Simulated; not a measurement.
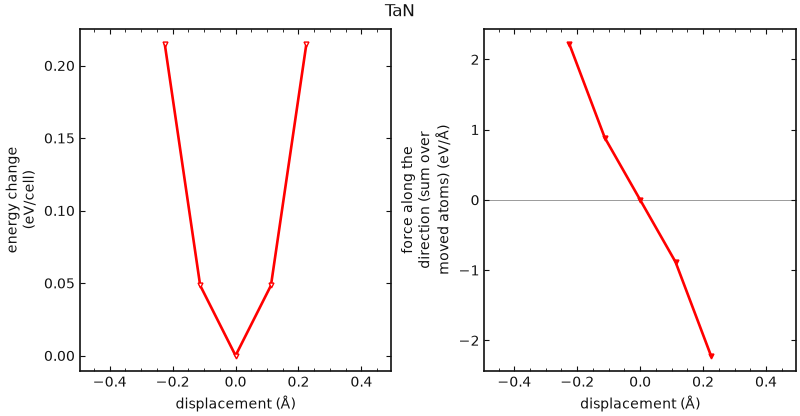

The picture above shows the energy change and force along the direction (sum over moved atoms) against displacement for TaN, space group Fm-3m (No. 225).

Structure:
```yaml
crystal:
  lattice:
    - [4.41727, 0.00000, 0.00000]
    - [0.00000, -4.41727, 0.00000]
    - [0.00000, 0.00000, -4.41727]
  atoms:
    - { symbol: Ta, position: [0.50000, 0.00000, 0.00000] }
    - { symbol: Ta, position: [0.00000, 0.50000, 0.00000] }
    - { symbol: Ta, position: [0.00000, 0.00000, 0.50000] }
    - { symbol: Ta, position: [0.50000, 0.50000, 0.50000] }
    - { symbol: N, position: [0.00000, 0.00000, 0.00000] }
    - { symbol: N, position: [0.50000, 0.50000, 0.00000] }
    - { symbol: N, position: [0.50000, 0.00000, 0.50000] }
    - { symbol: N, position: [0.00000, 0.50000, 0.50000] }
```

How it was computed, with an electronic-structure code: one atom of a crystal moved along a line, all else fixed, by plane-wave density functional theory with PAW datasets, free energies less that of the undisturbed cell; scalar-relativistic. Level: PBE, no spin polarisation.

- wave cutoff: 420 eV
- k mesh: 14×14×14
- occupations: Gaussian
- smearing width: 0.15 eV
- k shift: (0, 0, 0) (mesh steps)
- start: relaxed
- moved atom: 5
- direction: (−1, 0, 0) (Cartesian unit vector)

The points at displacement −0.3375, −0.1125, 0.225 and 0.45 follow from computed ones by symmetry.

The points at displacement −0.4500 Å, −0.3375 Å, 0.3375 Å, 0.3938 Å and 0.4500 Å are left out of the plot. What values does the calculation give there?

```csv
displacement (Å),energy change (eV/cell),force along the direction (sum over moved atoms) (eV/Å)
-0.4500,1.36,9.1
-0.3375,0.59,4.8
0.3375,0.59,-4.8
0.3938,0.91,-6.7
0.4500,1.36,-9.1
```

Run times: 6 of the runs behind this (PBE single point; inputs of 8 atoms) took 8.5 to 31 s of wall time each (median 27 s), on one thread of AMD EPYC 9R45 (Zen 5). Launch command: `dft run input.yaml --threads 1 --pin off --max-ram 2560MiB --backend cpu --events-out ev --progress --plain --runs-dir out`. The hosts were shared with other jobs. The program was a development build.
